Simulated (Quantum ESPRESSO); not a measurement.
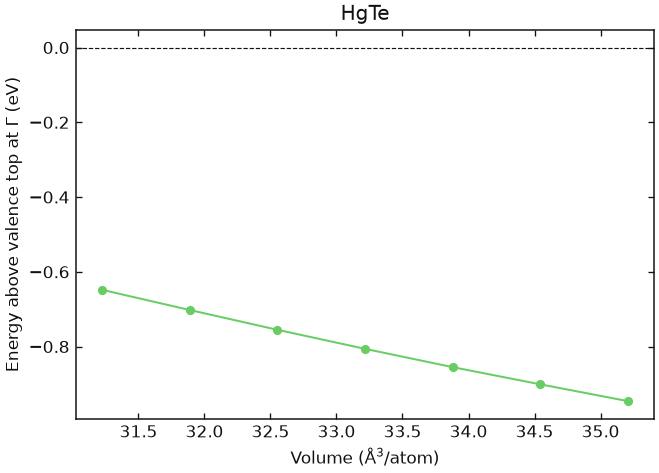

Lowest conduction level at Γ, counted from the valence-band top at Γ. A negative value at Γ means that the s-like level, then filled, lies under the p-like triplet: the bands are inverted and there is no gap.

System: zincblende HgTe, space group F-43m, 2 atoms in the primitive cell. The cell is scaled uniformly. Level of theory: optB88-vdW, PseudoDojo 0.4.1 SR PBE standard, no spin polarisation, no spin-orbit coupling, 7×7×7 k mesh, 1088 eV cutoff, Fermi-Dirac smearing of 0.05 eV; code Quantum ESPRESSO 7.5.

Question: How does this level move from 31.22 Å³/atom to 35.21 Å³/atom?

Answer: Γ falls by 0.30 eV.

Question: What is the deformation potential dE/d ln V?

Answer: A straight line against ln V has a slope of −2.5 eV at Γ.

The values:
```
       volume  Γ (eV)
31.22 Å³/atom   −0.65
31.89 Å³/atom   −0.70
32.55 Å³/atom   −0.76
33.22 Å³/atom   −0.81
33.88 Å³/atom   −0.85
34.54 Å³/atom   −0.90
35.21 Å³/atom   −0.95
```

The potentials were made for another functional. Spin-orbit coupling is left out, which matters for Hg and Te.

Cost: 7 timed runs behind this (optB88-vdW single point; inputs of 2 atoms) took 69 to 70 s of wall time each (median 70 s), on one thread of AMD EPYC 9R45 (Zen 5). Launch command: `OMP_NUM_THREADS=1 pw.x -in pw.in > pw.out`. The hosts were shared with other jobs.
